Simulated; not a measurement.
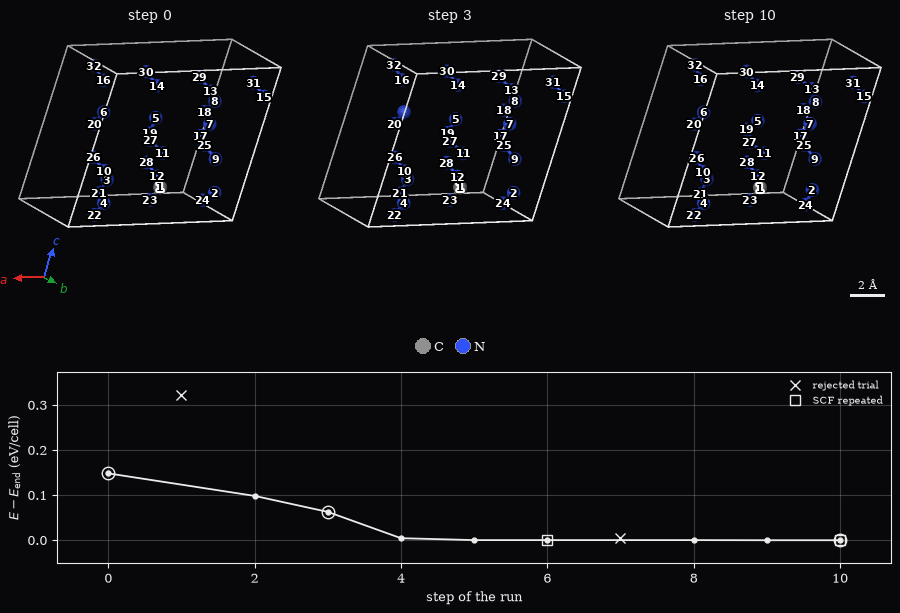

Frames of a relaxation of a defect cell of composition CN31 (cell charge −1), marked on the history of the run. A ball-and-stick model of the cell of the calculation (origin shifted), seen from a free direction.

Case: C on a N site (f), charge -1, atoms relaxed at the host's cell.

All numbers below come from DFT PBE+D3(BJ), scalar-relativistic, plane waves, PAW.

The input:
```yaml
crystal:
  lattice:
    - [0.0, 8.1886408874, -5.3249606346]
    - [0.0, -8.1886408874, -5.3249606346]
    - [-8.1886408874, 0.0, 5.3249606346]
  atoms:
    - { symbol: C, position: [0.0, 0.0378900328, 0.0378900328] }
    - { symbol: "N", position: [0.7449659029, 0.2943183268, 0.0392842297] }
    - { symbol: "N", position: [0.2553112955, 0.7993141224, 0.0546254179] }
    - { symbol: "N", position: [0.5, 0.5500229066, 0.0500229066] }
    - { symbol: "N", position: [0.2550340971, 0.2943183268, 0.5493524239] }
    - { symbol: "N", position: [0.5, 0.0522945143, 0.5522945143] }
    - { symbol: "N", position: [0.0, 0.5445658177, 0.5445658177] }
    - { symbol: "N", position: [0.7446887045, 0.7993141224, 0.5440028268] }
    - { symbol: "N", position: [0.7001440527, 0.998130971, 0.2028462691] }
    - { symbol: "N", position: [0.4565620144, 0.2586949735, 0.2063235279] }
    - { symbol: "N", position: [0.9476285544, 0.7497615135, 0.2063235279] }
    - { symbol: "N", position: [0.2047152981, 0.5027022164, 0.2028462691] }
    - { symbol: "N", position: [0.9509586607, 0.2457678836, 0.701158063] }
    - { symbol: "N", position: [0.2042564746, 1.0027277468, 0.7033444692] }
    - { symbol: "N", position: [0.7006167225, 0.4990879947, 0.7033444692] }
    - { symbol: "N", position: [0.4553901793, 0.7501994022, 0.701158063] }
    - { symbol: "N", position: [0.0, 0.4494336638, 0.4494336638] }
    - { symbol: "N", position: [0.7556924406, 0.704819547, 0.4605119875] }
    - { symbol: "N", position: [0.2283769147, 0.2029931661, 0.4313700809] }
    - { symbol: "N", position: [0.5, 0.9571661852, 0.4571661852] }
    - { symbol: "N", position: [0.2443075594, 0.704819547, 0.9491271064] }
    - { symbol: "N", position: [0.5, 0.4548981599, 0.9548981599] }
    - { symbol: "N", position: [0.0, 0.9366929917, 0.9366929917] }
    - { symbol: "N", position: [0.7716230853, 0.2029931661, 0.9746162514] }
    - { symbol: "N", position: [0.7952847019, 0.998130971, 0.2979869183] }
    - { symbol: "N", position: [0.5446098207, 0.2457678836, 0.2948092229] }
    - { symbol: "N", position: [0.0490413393, 0.7501994022, 0.2948092229] }
    - { symbol: "N", position: [0.2998559473, 0.5027022164, 0.2979869183] }
    - { symbol: "N", position: [0.0523714456, 0.2586949735, 0.8021329591] }
    - { symbol: "N", position: [0.2993832775, 1.0027277468, 0.7984712722] }
    - { symbol: "N", position: [0.7957435254, 0.4990879947, 0.7984712722] }
    - { symbol: "N", position: [0.5434379856, 0.7497615135, 0.8021329591] }
  host:
    lattice:
      - [4.0943204437, 0.0, 0.0]
      - [0.0, 4.0943204437, 0.0]
      - [0.0, 0.0, 5.3249606346]
    atoms:
      - { symbol: "N", position: [0.9048715055, 0.9048715055, 0.0] }
      - { symbol: "N", position: [0.5951284945, 0.4048715055, 0.5] }
      - { symbol: "N", position: [0.0951284945, 0.0951284945, 0.0] }
      - { symbol: "N", position: [0.4048715055, 0.5951284945, 0.5] }
total_charge: -1
basis:
  ecutwfc: 420
  xc_grid: 2
kpoints:
  mp_grid: { grid: [2, 2, 2], shift: [0.5, 0.5, 0.5] }
hamiltonian:
  xc: pbe
  dispersion: d3bj
scf:
  occupations: { method: gaussian, width: 0.01 }
output:
  forces: true
  stress: false
  eigenvalues: true
  charged_corrections:
    defect_position: [0.0, 0.04756425, 0.04756425]
    epsilon: [[1.6577, 0.0, 0.0], [0.0, 1.6577, 0.0], [0.0, 0.0, 1.5184]]
relax:
  adjacent_minimum: "off"
  f_tol: 0.025
  max_steps: 45
```

Run as
```bash
dft run input.yaml --threads 4 --pin off --max-ram 6144MiB --backend cpu --events-out ev --progress --plain --runs-dir out
```

Question: What happens along the run?

Answer: Over 6 accepted moves (10 points after the start) the energy falls by 0.148 eV per cell of the calculation. The largest force component goes from 0.62 to 0.0022 eV/Å. The line search rejected the trial steps at points 1, 7 of the run, counted from 0. 2 steps only repeated the SCF at the same geometry. The forces were under the threshold at step 5 (counted from 0), but the run went on from there. The largest moves, 0.32 Å, are those of N19 and N24. N19 goes along [1 0 1]. By element the largest moves are N 0.32 Å, C 0.02 Å. The lattice vectors keep their values. Some distances before and after: C1–N23 1.172 → 1.180 Å. The run took of the order of 10 core-minutes on a shared host. From step 0 to 3: N atoms move most (0.18 Å), energy −85.5 meV per cell of the calculation. From step 3 to 10: N atoms move most (0.21 Å), energy −62.9 meV per cell of the calculation.

```csv
step,"E − E(0), meV/atom","largest force component, eV/Å",note
0,0.00,0.6247,
1,5.44,3.8925,rejected
2,-1.56,1.2588,
3,-2.67,0.8127,
4,-4.49,0.1943,
5,-4.63,0.0071,
6,-4.63,0.0069,"same geometry, SCF repeated"
7,-4.46,0.3911,rejected
8,-4.63,0.1106,
9,-4.64,0.0024,
10,-4.64,0.0022,"same geometry, SCF repeated"
```

Limits of the set-up: the cell is charged, on a uniform background, and energies carry no finite-size correction.
